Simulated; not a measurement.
## ZrO2: single-point calculation

- system: ZrO2 (P4₂/nmc, 6 atoms in the cell)
- method: DFT, r2SCAN, plane waves, PAW, no spin polarisation

The structure derives from an entry of the Crystallography Open Database. The run did not end well. Figures and captions count atoms from 1; the log counts them from 0 in places.

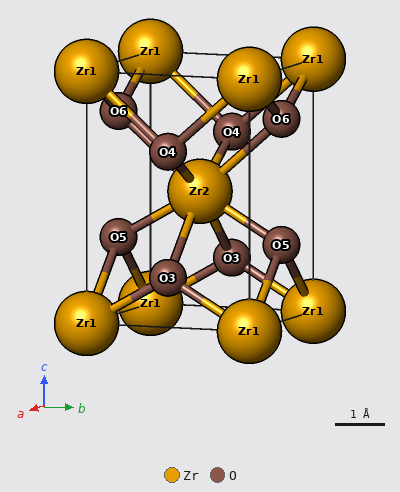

Figure 1. The structure (ball-and-stick view of the cell of the calculation, seen slightly off an axis; atoms are numbered from 1 in the order of the input). An atom can appear more than once, as a periodic image.

### Input
```yaml
crystal:
  lattice:
    - [3.6011303608, 0.0, 0.0]
    - [0.0, 3.6011303608, 0.0]
    - [0.0, 0.0, 5.227447463]
  atoms:
    - { symbol: Zr, position: [0.0, 0.0, 0.0] }
    - { symbol: Zr, position: [0.5, 0.5, 0.5] }
    - { symbol: O, position: [0.0, 0.5, 0.1968433066] }
    - { symbol: O, position: [0.0, 0.5, 0.6968433066] }
    - { symbol: O, position: [0.5, 0.0, 0.3031566934] }
    - { symbol: O, position: [0.5, 0.0, 0.8031566934] }
basis:
  ecutwfc: 500
  ecutrho_ratio: 4
kpoints:
  mp_grid: { grid: [6, 6, 4] }
hamiltonian:
  xc: r2scan
scf:
  occupations: { method: gaussian, width: 0.05 }
  max_iter: 2
output:
  forces: true
  stress: true
```

Machine: 4 threads of Arm Neoverse V1, 24 GiB of memory available, shared host.

Run as:
```bash
dft run input.yaml --threads 4 --pin off --max-ram 7168MiB --backend cpu --events-out ev --progress --plain --runs-dir out
```

### What the program printed
```
Engine: dft, aarch64-unknown-linux-gnu
Pseudopotentials: kind: paw
Pseudopotential: Zr, paw, valence charge 12, recommended cutoff 500 eV (meta_gga), Zr.paw
Pseudopotential: O, paw, valence charge 6, recommended cutoff 500 eV (meta_gga), O.paw
Functional definition: r2SCAN
  parameter k0 = 0.174
  parameter k1 = 0.065
  parameter a1 = 4.9479
  exchange = r2scan_x(k0 = k0, k1 = k1, a1 = a1)
  correlation = r2scan_c
Crystal: 6 atoms, lattice volume = 67.790 Å³
Basis set: ecut = 500 eV, 1739 PW (Γ), exchange–correlation on 108×108×160 points (64 copies of the dense FFT grid, shifted against one another)
Bands: 30, of which v1, the nominal top of the filled ones, is band 24 counted from 1 (23 counted from 0)
Symmetry: 16 space group operations
Space group: P42/nmc (ITA 137), of the structure as read, at distance tolerance 4.1e-5 Å
k-points: 30 of 144
Non-local potential: Zr, projectors of the file, l = 0: 3, l = 1: 2, l = 2: 2, l = 3: 2
Non-local potential: O, projectors of the file, l = 0: 2, l = 1: 2, l = 2: 1
PAW form: soft (Blöchl's): semilocal exchange-correlation on the pseudo side does not see the compensation charge
PAW frozen core: Zr, regenerated for the run's functional (the file was generated under x = pbe(κ = 0.804, μ = 0.2195149727645171), c = pbe(β = 0.06672455060314922))
PAW frozen core: O, regenerated for the run's functional (the file was generated under x = pbe(κ = 0.804, μ = 0.2195149727645171), c = pbe(β = 0.06672455060314922))
PAW one-centre angular grid: Zr, 590 points (default); XC on 160 Gauss nodes
PAW one-centre angular grid: O, 302 points (default); XC on 160 Gauss nodes
Initial density: superposition of atomic densities (neutral atoms: chi_scale 0, normalization atom), corrected by the library's trained network
Initial wavefunctions: pseudopotential atomic-orbital guess
Functional: x = r2scan, c = r2scan; τ floored in thin density (d = 2e-4 eV/Å³)
SCF iter   1: F=—  HF=-10676.173524 eV  |F-HF|=—  |Δ(HF+E_count)|=         —  Δρ=1.52e-2  dr2=1.86e-1  dr2_τ=3.82e-1  ethr=1.77e-3  ⟨swp⟩=1.2  Hψ=4762  notcnv=0
preconditioner: auto → Resta (q_TF=auto, 2.576 Å⁻¹)  ε∞=3.8  [insulator: Δε(μ)=4.924 eV  Ē_g=17.857 eV  σ=0.050 eV  W_gap=1.00  n_scr=20 (ndim 8)  ℏωp=29.9 eV  f_vac=0.019  D(μ)=0.00/eV (n_scr^D=0)  ε∞_Penn≈3.8]
SCF iter   2: F=—  HF=-10676.295911 eV  |F-HF|=—  |Δ(HF+E_count)|=   1.22e-1  Δρ=6.62e-3  dr2=1.25e-2  dr2_τ=6.76e-3  ethr=3.86e-4  ⟨swp⟩=1.0  Hψ=2579  notcnv=0
Error: did not converge after 2 iterations: dr2 = 1.25e-2 (threshold 1.00e-7), under the density mixer `msr1`, which `scf.mixing.algorithm: auto` chose by the deck's other keys (type `scf.mixing.algorithm: msr1` to keep it); raise `scf.max_iter`, which need not help a stalled SCF, or adjust the mixing (`scf.mixing`) or, under a smearing, its width (`scf.occupations.width`, in either direction: another width is another result); this SCF holds its density and magnetisation to the symmetry operations that it keeps, and cannot end on a state that breaks one of them: if the state sought breaks one, re-run with `crystal.symmetry.detect: false`, without `crystal.symmetry.time_reversal: true`, on a non-collinear deck whose state breaks time reversal, with `crystal.symmetry.time_reversal: false` beside it (there exact exchange or a DFT+U term alone can polarise the run; a magnetic state wants starting moments), where the deck allows it (that run may end on another state, and need not converge either); this run sums exchange and correlation on more points than the dense box has (`basis.xc_grid`), where a deck that converges on the dense box may not converge: try another level (where the key is left out runs that use forces, runs that use the stress, dielectric runs by a finite field, finite-displacement phonons, runs of phonons.displacement_patterns under a GGA or a meta-GGA, phonons by method: dfpt, dielectric runs by the response, runs on support functions, runs on PAW files under a meta-GGA or a hybrid on one, runs at kind: all_electron or under a hybrid on a GGA, runs under a text's formulas of a gradient, and runs on PAW files that evaluate rPW86 or Becke's exchange or LYP's correlation can take a finer level, which can go by the root key accuracy; a number is taken as typed), or, where it is served, `1`, the dense box, on which forces and the stress change with where the atoms sit on the grid; a lower level also moves a field's Born charges, by the response (dielectric, § Limitations, in the input reference) or by a finite field; under a meta-GGA, try another mixer (`scf.mixing.algorithm: anderson` or `broyden`); mind that the stability of the state on which such a run converges can go unchecked at the default of `scf.lower_state_search`; see `basis.xc_grid`, Limitations — the other mixer that `auto` picks from is left to try (`scf.mixing.algorithm: broyden`); it can need more iterations, either can converge an SCF that the other leaves open, and the two can end on different states; the input reference at `scf.mixing.algorithm` says more, and from which start to try it
```

### Outcome

```csv
quantity,value
outcome,not converged
space group (tolerance 0.01 Å),P4₂/nmc (137)
wall time,1.2 s (CPU time 4 s)
peak memory,0.46 GiB
```

### Diagnosis

The input was spoiled on purpose: too few SCF iterations. The cap is below what the field needs. The run did not converge: “did not converge after 2 iterations: dr2 = 1.25e-2 (threshold 1.00e-7), under the density mixer `msr1`, which `scf.mixing.algorithm: auto` chose by the deck's other keys (type `scf.mixing.algorithm: msr1` to keep it) …” Its last values are not results.
